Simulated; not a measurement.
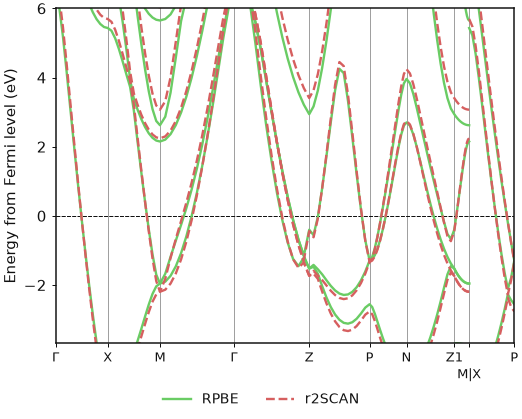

Band structures of Sn, space group I4/mmm, 1 atom in the primitive cell (a = 4.058 Å, c = 3.322 Å (tetragonal axes)), by two methods on the same cell. Each is counted from its own Fermi level.

### What changes from one method to the other?

Both give a metal. Levels within 1 eV of the Fermi level differ by 0.06 eV on average and by 0.20 eV at most (between M and Γ). Filled levels 1 to 5 eV under it lie 0.17 eV higher on average in RPBE than in r2SCAN.

Settings. RPBE: built-in PAW, no spin polarisation, no spin-orbit coupling, 6×6×6 k mesh, 420 eV cutoff, Fermi-Dirac smearing of 0.05 eV. r2SCAN: built-in PAW, no spin polarisation, no spin-orbit coupling, 6×6×6 k mesh, 500 eV cutoff, Fermi-Dirac smearing of 0.05 eV.

In reduced coordinates of the cell that was run, X is (0, 0, 0.5), M is (−0.5, 0.5, 0.5), Z is (0.417, 0.417, −0.417), P is (0.25, 0.25, 0.25), N is (0, 0.5, 0) and Z1 is (−0.417, 0.583, 0.417). The k mesh is coarse, so the values aren't converged. Spin-orbit coupling is left out, which matters for Sn. The PAW data sets were made with another functional. This isn't the form of Sn at room conditions, which is tetragonal (white tin).

Wall time of the runs: RPBE band structure, 1.2 s; r2SCAN band structure, 2.3 s. They ran on 2 threads of Intel Xeon Platinum 8259CL (Skylake/Cascade Lake). Launch command: `dft run input.yaml --threads 2 --pin off --max-ram 5632MiB --backend cpu --events-out ev --progress --plain --runs-dir out`. This isn't a like-for-like benchmark. The hosts were shared, and the program was a development build.
